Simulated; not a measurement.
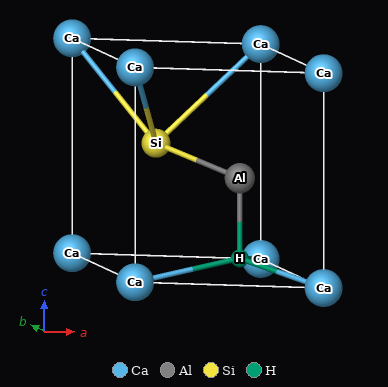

Ball-and-stick representation of a periodic structure, projected slightly off an axis. The edges of the conventional unit cell are marked.

The lattice constants are a = 4.475 Å, b = 4.475 Å, c = 5.074 Å, α = 90.00°, β = 90.00°, γ = 120.00°.

A stick is drawn for Al–H up to 2.08 Å, Al–Si up to 3.02 Å, Ca–H up to 2.79 Å, Ca–Si up to 3.73 Å (cut-off distances).

Question: Find the formula by counting the atoms in the cell.

Answer: CaAlSiH. The cell holds 1 Ca, 1 Al, 1 Si, 1 H, counting shared atoms by their share.

Question: Identify the space group.

Answer: P3m1 (No. 156), with Ca on 1a, Al on 1c, Si on 1b and H on 1c.

Question: Which atoms are bonded to H?

Answer: Three Ca and one Al in a distorted tetrahedral arrangement (about 2.6 Å to Ca, 1.9 Å to Al).

Question: What extended units do the bonds make?

Answer: With all bonds counted the structure is a three-dimensional framework. Leaving out the bonds to Ca, what remains is AlSiH layers parallel to (001).

The model was built from a structure listed in the Materials Project. The cell was then strained or its atoms displaced on purpose. It was the input of a calculation with the program.

At this level of theory the cell isn't at rest (stretched, at -10 GPa), so its distances can differ from those at equilibrium, the more so the softer the solid.

Run time: the PBEsol single point behind this (4 atoms in its input) took 11 s of wall time on one thread (processor not recorded). The program was a development build.
